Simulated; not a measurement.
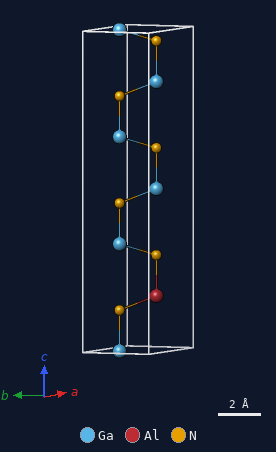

Starting structure of solid AlGa$_{5}$N$_{6}$ (set up in P3m1). Style: ball-and-stick. Shown: the cell of the calculation, from a free direction.

Case: superlattice of 1 and 5 planes along [0 0 1].

Level of theory: DFT PBE, scalar-relativistic, plane waves, PAW.

Input
```yaml
crystal:
  lattice:
    - [3.2181512717, 0.0, 0.0]
    - [-1.6090756359, 2.7870007545, 0.0]
    - [0.0, 0.0, 15.4767274278]
  atoms:
    - { symbol: Ga, position: [0.3333333333, 0.6666666667, 0.3330764017] }
    - { symbol: Al, position: [0.6666666667, 0.3333333333, 0.166409735] }
    - { symbol: "N", position: [0.3333333333, 0.6666666667, 0.1269235983] }
    - { symbol: "N", position: [0.6666666667, 0.3333333333, 0.293590265] }
    - { symbol: Ga, position: [0.3333333333, 0.6666666667, 0.666409735] }
    - { symbol: Ga, position: [0.6666666667, 0.3333333333, 0.4997430684] }
    - { symbol: "N", position: [0.3333333333, 0.6666666667, 0.4602569316] }
    - { symbol: "N", position: [0.6666666667, 0.3333333333, 0.6269235983] }
    - { symbol: Ga, position: [0.3333333333, 0.6666666667, 0.9997430684] }
    - { symbol: Ga, position: [0.6666666667, 0.3333333333, 0.8330764017] }
    - { symbol: "N", position: [0.3333333333, 0.6666666667, 0.793590265] }
    - { symbol: "N", position: [0.6666666667, 0.3333333333, 0.9602569316] }
basis:
  ecutwfc: 420
kpoints:
  mp_grid: { grid: [12, 12, 2] }
hamiltonian:
  xc: pbe
scf:
  occupations: { method: gaussian, width: 0.02 }
output:
  forces: true
  stress: true
  eigenvalues: true
  populations: true
relax:
  adjacent_minimum: "off"
  f_tol: 0.01
  max_steps: 45
  cell: { stress_tol: 0.05 }
```

Launched with:
```bash
dft run input.yaml --threads 2 --pin off --max-ram 5120MiB --backend cpu --events-out ev --progress --plain --runs-dir out
```

> What does the optimiser find from here?

The largest move relative to the cell is that of N4, 0.075 Å along −c. By element the largest moves are N 0.075 Å, Ga 0.057 Å, Al 0.007 Å. The drawn cell changes at constant volume: a = b 3.218 → 3.203 Å (−0.5 %), c 15.477 → 15.627 Å (+1.0 %). Near-neighbour distances that change, for instance: Al2–N4 1.968 → 1.906 Å, Al2–N3 1.956 → 1.936 Å, Ga10–N12 1.968 → 1.977 Å, Ga10–N11 1.956 → 1.960 Å. The space group stays P3m1 (No. 156). Over 4 accepted moves (5 points after the start) the energy falls by 6.8 meV per atom. Largest force component: 1 eV/Å at the start, 0.0072 eV/Å at the end. Pressure: 0.17 GPa at the start and 0.01 GPa at the end. The SCF was repeated once at an unchanged geometry on a basis and grid sized afresh for the cell, which shifted the energy by less than 0.05 meV per atom at most.

After the run, drawn alike:

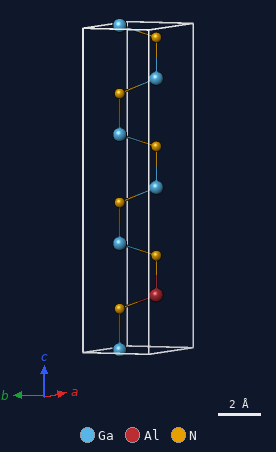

Timing: the PBE cell relaxation behind this (12 atoms in its input) took 78 s (wall time) on 2 threads of Intel Xeon Platinum 8175M (Skylake/Cascade Lake), with a peak memory of 0.64 GiB. The host was shared, so the time is rough. The program was a development build.
